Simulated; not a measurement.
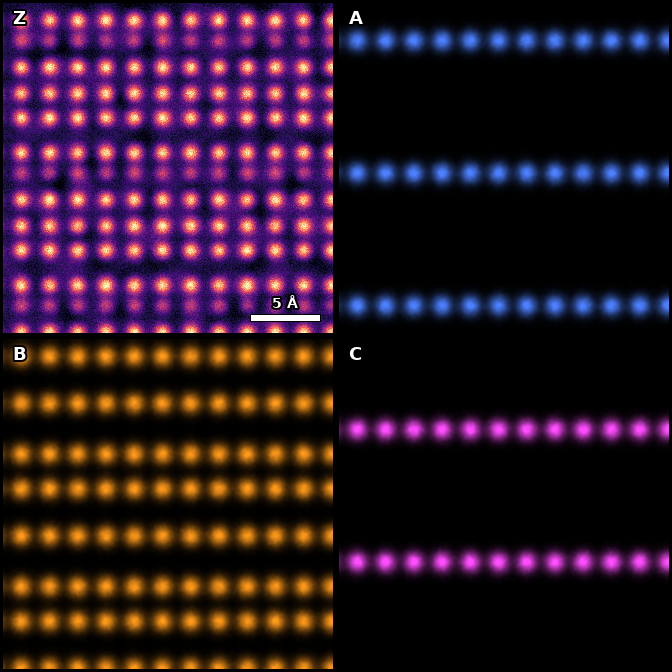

GeSbTe3 (R3m, No. 160) along [210]. Panel Z: Simulation: incoherent imaging, intensity Z^1.6 per atom, probe width 0.92 Å, thin sample. The probe carries 25 % of its weight in a tail 2.5 times as wide. The display is stretched by a gamma of 0.8; percentages refer to the linear signal. Shot noise and the speckle of an amorphous layer were added. The other panels are simulated element maps (the number of atoms of one element along the beam, blurred by 1.2 Å, with counting noise; each on its own scale, no channelling). Model: the input geometry of a calculation.

```
Ge Sb Te
1.0
     4.20696    0.00000    0.00000
    -2.10348    3.64333    0.00000
     0.00000    0.00000   29.61439
Ge Sb Te
3 3 9
Cartesian
  0.0000 2.4289 7.8327
  0.0000 0.0000 17.7042
  2.1035 1.2144 27.5756
  0.0000 2.4289 1.9062
  0.0000 0.0000 11.7776
  2.1035 1.2144 21.6491
  2.1035 1.2144 9.8229
  2.1035 1.2144 3.7287
  0.0000 0.0000 6.3239
  0.0000 2.4289 19.6944
  0.0000 2.4289 13.6002
  2.1035 1.2144 16.1954
  0.0000 0.0000 29.5658
  0.0000 0.0000 23.4716
  0.0000 2.4289 26.0669
```

**Which element does each lettered map show?**

A: Ge, B: Te, C: Sb. The projected cell (2.10 × 9.87 Å, 90°) holds 5 columns: 3 of Te, 1 of Ge and 1 of Sb. No column is shared by two of the mapped elements.
